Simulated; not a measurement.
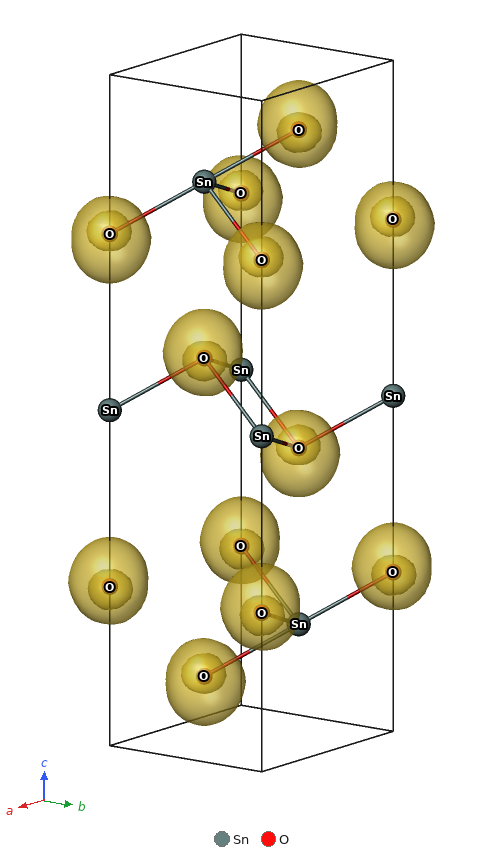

The picture shows: SnO2. Isosurface of the ELF at 0.75 (yellow), seen at an oblique angle. Only the valence region is drawn (cores and ρ < 0.01 e/Å³ removed). Sticks mark near contacts.

Space group R-3m; a cell that goes back to a database of computed crystals (as listed there, or changed since), not necessarily the ambient phase; not relaxed (largest force 0.4 eV/Å); computed pressure about −5 GPa in this cell.

The calculation used Kohn-Sham DFT of a periodic cell, PBEsol, spin-orbit coupling, built-in PAW.

Q: Where are the electrons localised?

A: The ELF exceeds this value in six regions wrapped around O (the valence shell of each), counted in one cell of 9 atoms. Regions shared between cells count once. Along the contacts the grid gives the following. Sn–O (2.13 Å): the ELF peaks at about 0.80 in the valence shell of O, 0.6 Å from its nucleus, and is about 0.25 at the midpoint (no shared electron pair shows on this line).

The PBEsol band structure with spin-orbit coupling behind this (3 atoms in its input) took 29 s on 2 threads of Arm Neoverse V1, with a peak memory of 0.51 GiB. The host was shared with other jobs. The program was a development build.
